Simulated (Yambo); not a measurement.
System: zincblende CuI, space group F-43m (No. 216), 2 atoms in the primitive cell; cubic a = 6.063 Å. Starting point: PBEsol, PseudoDojo 0.4.1 SR PBEsol standard, no spin polarisation, no spin-orbit coupling, 4×4×4 k mesh, 1252 eV cutoff, fixed occupations (Yambo 5.3.0). Many-body step: HF with cutoff of exchange and Vxc 92 Ry.

In PBEsol the smallest gap over these k points is 0.98 eV, with direct gaps of 0.98 eV at Γ, 2.75 eV at L and 4.09 eV at X.

**What does HF give?**

Over the k points that were corrected, the smallest gap goes from 0.98 eV in PBEsol (direct at Γ) to 10.71 eV in HF (direct at Γ), a change of +9.73 eV (+992 %). Counted from the valence top, the lowest empty level moves by +9.73 eV at Γ, +9.62 eV at L and +8.71 eV at X; over the 8 points that were corrected the shifts run from +8.71 to +10.03 eV: a spread of 1.32 eV on a mean of 9.51 eV, so one scissor shift doesn't describe this level. Only two empty levels a point were corrected, so a higher one could drop under them. At (0.00, 0.25, 0.25) two empty levels change order: the one that is lowest in PBEsol moves by +9.79 eV. At W two empty levels change order: the one that is lowest in PBEsol moves by +10.41 eV. The top filled level also moves against the valence top, by −2.43 eV at X.

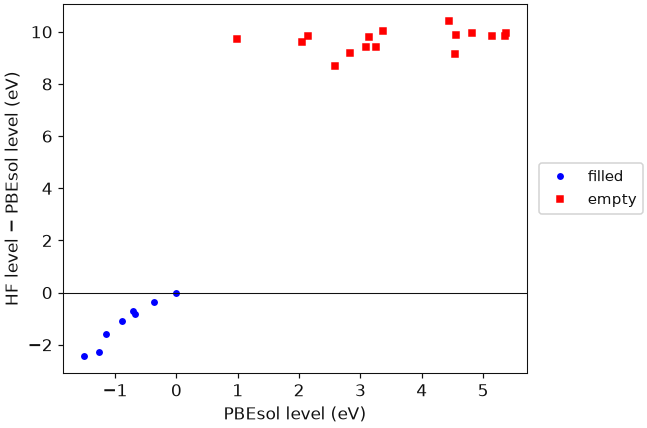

Change of each level from PBEsol to HF against its PBEsol energy, both sets counted from their own valence top.

```
k point  PBEsol direct gap (eV)  HF direct gap (eV)
      Γ                    0.98               10.71
      L                    2.75               13.08
      X                    4.09               15.23
```

Hartree-Fock has no screening and overstates gaps by far. The k mesh is coarse (spacing up to 0.45 Å⁻¹), so the values aren't converged. Spin-orbit coupling is left out, which matters for I.

Run time: a run of the Yambo calculation behind this (2 atoms in its input) took 9.6 s of wall time on one thread of Arm Neoverse V2. The host was shared with other jobs. The ground-state run before it isn't counted.
